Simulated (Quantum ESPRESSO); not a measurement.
# Geometry relaxation of H (part 2 of 2)

The same run, continued: H (2 atoms in the cell); Kohn-Sham DFT of a periodic cell, RPBE, PseudoDojo 0.4.1 SR LDA standard, no spin polarisation (Quantum ESPRESSO 7.5); cutoff 1156.48 eV, 8×8×9 k-mesh, fermi-dirac of 0.2 eV. The structure derives from a Materials Project entry.

Geometry of the input (Å; fractional positions):
```
-1.6915  1.6915  2.0585
1.6915  -1.6915  2.0585
1.6915  1.6915  -2.0585
H  0.8949  0.8815  0.9799
H  0.1051  0.1185  0.0201
```

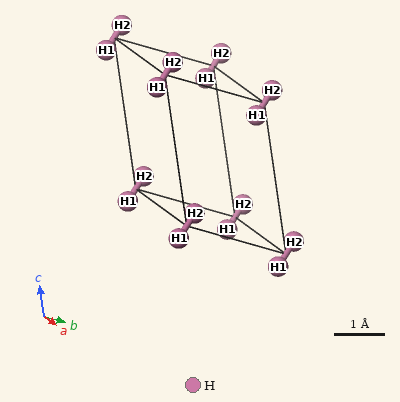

The geometry at step 2 of the log (ball-and-stick view of the reduced cell, seen slightly off an axis; atoms are numbered from 1 in the order of the input).

**Log, continued**
```
     total energy              =      -2.35605280 Ry
     estimated scf accuracy    <       0.00003244 Ry

     iteration #  2     ecut=    85.00 Ry     beta= 0.50
     Davidson diagonalization with overlap
     ethr =  1.62E-06,  avg # of iterations =  1.0

     total energy              =      -2.35605274 Ry
     estimated scf accuracy    <       0.00000444 Ry

     iteration #  3     ecut=    85.00 Ry     beta= 0.50
     Davidson diagonalization with overlap
     ethr =  2.22E-07,  avg # of iterations =  1.0

     total energy              =      -2.35605317 Ry
     estimated scf accuracy    <       0.00000004 Ry

     iteration #  4     ecut=    85.00 Ry     beta= 0.50
     Davidson diagonalization with overlap
     ethr =  2.12E-09,  avg # of iterations =  1.0

     total energy              =      -2.35605317 Ry
     estimated scf accuracy    <          3.1E-10 Ry

     iteration #  5     ecut=    85.00 Ry     beta= 0.50
     Davidson diagonalization with overlap
     ethr =  1.55E-11,  avg # of iterations =  1.8

     total energy              =      -2.35605317 Ry
     estimated scf accuracy    <          4.6E-11 Ry

     iteration #  6     ecut=    85.00 Ry     beta= 0.50
     Davidson diagonalization with overlap
     ethr =  2.30E-12,  avg # of iterations =  1.0

     total energy              =      -2.35605317 Ry
     estimated scf accuracy    <          5.2E-13 Ry

     iteration #  7     ecut=    85.00 Ry     beta= 0.50
     Davidson diagonalization with overlap
     ethr =  1.00E-13,  avg # of iterations =  1.0

     End of self-consistent calculation

     Number of k-points >= 100: set verbosity='high' to print the bands.

     the Fermi energy is    -3.7772 ev

!    total energy              =      -2.35605317 Ry
     estimated scf accuracy    <          1.6E-14 Ry
     smearing contrib. (-TS)   =      -0.00000000 Ry
     internal energy E=F+TS    =      -2.35605317 Ry

     The total energy is F=E-TS. E is the sum of the following terms:
     one-electron contribution =      -1.05944768 Ry
     hartree contribution      =       0.78200335 Ry
     xc contribution           =      -1.41680866 Ry
     ewald contribution        =      -0.66180019 Ry

     convergence has been achieved in   7 iterations

     Forces acting on atoms (cartesian axes, Ry/au):

     atom    1 type  1   force =     0.00073085    0.00014650    0.00370578
     atom    2 type  1   force =    -0.00073085   -0.00014650   -0.00370578

     Total force =     0.005346     Total SCF correction =     0.000000
     Energy error            =      6.7E-05 Ry
     Gradient error          =      3.7E-03 Ry/Bohr

     number of scf cycles    =   3
     number of bfgs steps    =   2

     energy             old  =      -2.3559862443 Ry
     energy             new  =      -2.3560531686 Ry

     CASE: energy            _new < energy            _old

     new trust radius        =       0.0025357328 bohr
     new conv_thr            =            6.7E-14 Ry

ATOMIC_POSITIONS (crystal)
H                0.9077322845        0.8959972940        0.9824661213
H                0.0922677155        0.1040027060        0.0175338787

     NEW-OLD atomic charge density approx. for the potential

     Self-consistent Calculation

     iteration #  1     ecut=    85.00 Ry     beta= 0.50
     Davidson diagonalization with overlap
     ethr =  1.00E-06,  avg # of iterations =  2.0

     total energy              =      -2.35606304 Ry
     estimated scf accuracy    <       0.00000214 Ry

     iteration #  2     ecut=    85.00 Ry     beta= 0.50
     Davidson diagonalization with overlap
     ethr =  1.07E-07,  avg # of iterations =  1.0

     total energy              =      -2.35606303 Ry
     estimated scf accuracy    <       0.00000030 Ry

     iteration #  3     ecut=    85.00 Ry     beta= 0.50
     Davidson diagonalization with overlap
     ethr =  1.48E-08,  avg # of iterations =  1.0

     total energy              =      -2.35606306 Ry
     estimated scf accuracy    <          2.7E-09 Ry

     iteration #  4     ecut=    85.00 Ry     beta= 0.50
     Davidson diagonalization with overlap
     ethr =  1.37E-10,  avg # of iterations =  1.0

     total energy              =      -2.35606306 Ry
     estimated scf accuracy    <          3.6E-11 Ry

     iteration #  5     ecut=    85.00 Ry     beta= 0.50
     Davidson diagonalization with overlap
     ethr =  1.82E-12,  avg # of iterations =  1.3

     total energy              =      -2.35606306 Ry
     estimated scf accuracy    <          5.0E-12 Ry

     iteration #  6     ecut=    85.00 Ry     beta= 0.50
     Davidson diagonalization with overlap
     ethr =  2.48E-13,  avg # of iterations =  1.0

     End of self-consistent calculation

     Number of k-points >= 100: set verbosity='high' to print the bands.

     the Fermi energy is    -3.7862 ev

!    total energy              =      -2.35606306 Ry
     estimated scf accuracy    <          6.3E-15 Ry
     smearing contrib. (-TS)   =      -0.00000000 Ry
     internal energy E=F+TS    =      -2.35606306 Ry

     The total energy is F=E-TS. E is the sum of the following terms:
     one-electron contribution =      -1.06551251 Ry
     hartree contribution      =       0.78496630 Ry
     xc contribution           =      -1.41848181 Ry
     ewald contribution        =      -0.65703504 Ry

     convergence has been achieved in   6 iterations

     Forces acting on atoms (cartesian axes, Ry/au):

     atom    1 type  1   force =     0.00023792    0.00004879    0.00006317
     atom    2 type  1   force =    -0.00023792   -0.00004879   -0.00006317

     Total force =     0.000355     Total SCF correction =     0.000000
     Energy error            =      9.9E-06 Ry
     Gradient error          =      2.4E-04 Ry/Bohr

     bfgs converged in   4 scf cycles and   3 bfgs steps
     (criteria: energy <  1.0E-05 Ry, force <  4.0E-04 Ry/Bohr)

     End of BFGS Geometry Optimization

     Final energy             =      -2.3560630629 Ry

     File ./tmp/pwscf.bfgs deleted, as requested
Begin final coordinates

ATOMIC_POSITIONS (crystal)
H                0.9077322845        0.8959972940        0.9824661213
H                0.0922677155        0.1040027060        0.0175338787
End final coordinates

=------------------------------------------------------------------------------=
   JOB DONE.
=------------------------------------------------------------------------------=
```

**Trajectory as extended XYZ (Å, eV, eV/Å), 4 frames, from step=0 to step=3**
```
2
Lattice="-1.6915 1.6915 2.0585 1.6915 -1.6915 2.0585 1.6915 1.6915 -2.0585" Properties=species:S:1:pos:R:3:forces:R:3 step=0 energy=-31.90251
H     1.6348    1.6803    1.6397    0.3673   0.0729   2.6582
H     0.0568    0.0112    0.4188   -0.3673  -0.0729  -2.6582
2
Lattice="-1.6915 1.6915 2.0585 1.6915 -1.6915 2.0585 1.6915 1.6915 -2.0585" Properties=species:S:1:pos:R:3:forces:R:3 step=1 energy=-32.05483
H     1.6423    1.6818    1.6944   -0.0314  -0.0062  -0.2752
H     0.0492    0.0097    0.3641    0.0314   0.0062   0.2752
2
Lattice="-1.6915 1.6915 2.0585 1.6915 -1.6915 2.0585 1.6915 1.6915 -2.0585" Properties=species:S:1:pos:R:3:forces:R:3 step=2 energy=-32.05574
H     1.6418    1.6817    1.6892    0.0188   0.0038   0.0953
H     0.0498    0.0099    0.3692   -0.0188  -0.0038  -0.0953
2
Lattice="-1.6915 1.6915 2.0585 1.6915 -1.6915 2.0585 1.6915 1.6915 -2.0585" Properties=species:S:1:pos:R:3:forces:R:3 step=3 energy=-32.05587
H     1.6420    1.6817    1.6905    0.0061   0.0013   0.0016
H     0.0495    0.0098    0.3679   -0.0061  -0.0013  -0.0016
```

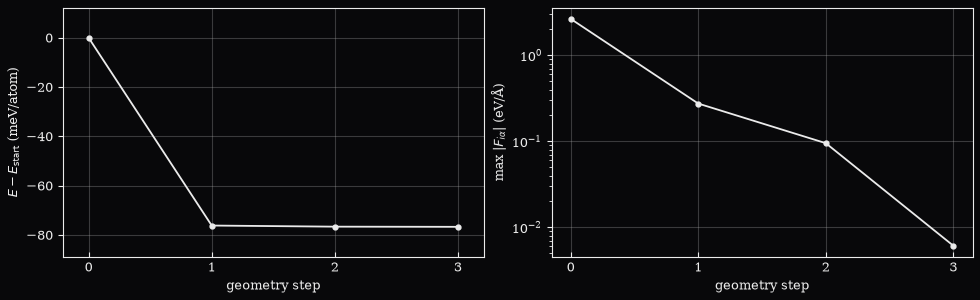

Progress of the relaxation, step by step (steps are counted from 0).

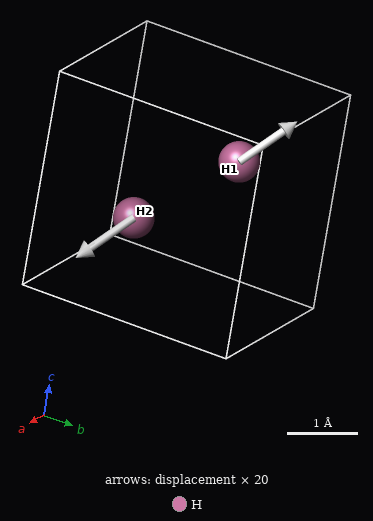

The starting structure with the displacements as white arrows, magnified 20 times (ball-and-stick view of the reduced cell, seen slightly off an axis). The largest moves, 0.051 Å, are those of H1 and H2. The lattice vectors keep their values. Among the contacts that change: H1–H2 0.846 → 0.743 Å. The space group stays P-1 (No. 2). The energy falls by 76.7 meV per atom in 3 geometry steps. Largest force component: 2.7 eV/Å at the start, 0.0061 eV/Å at the end. (Atoms are counted from 1 in the order of the input.)

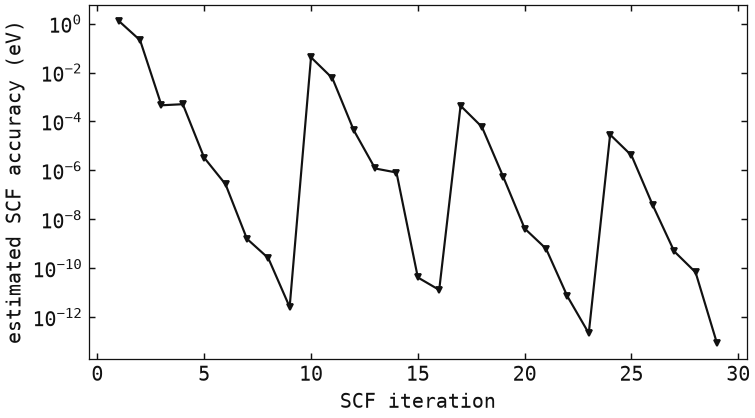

Convergence of the self-consistent field: estimated SCF accuracy against the iteration. The field takes 29 iterations in all.

**Summary**

| quantity | value |
| --- | --- |
| outcome | converged |
| space group (tolerance 0.01 Å) | P-1 (2) |
| electrons treated | 2 |
| free energy | −32.0559 eV |
| Fermi energy | −3.786 eV |
| gap on the k-point mesh | 8.99 eV |
| final volume | 23.56 Å³ |
| largest force (length of the vector) at the end | 0.006 eV/Å |
| final cell | a = 3.156 Å, b = 3.156 Å, c = 3.156 Å, α = 115.18°, β = 115.18°, γ = 98.58° |
| wall time | 5.1 min |
| peak memory | 0.25 GiB |

Settings noted for this run: conv_thr set to 1e-12; startingwfc set to atomic; ecut_scale set to 1.15. Further notes kept with the run: potentials made for another functional. Points of doubt noted for this run: potentials made for another functional.

Hardware: one thread of Intel Xeon Platinum 8375C (Ice Lake). The host was shared with other jobs.
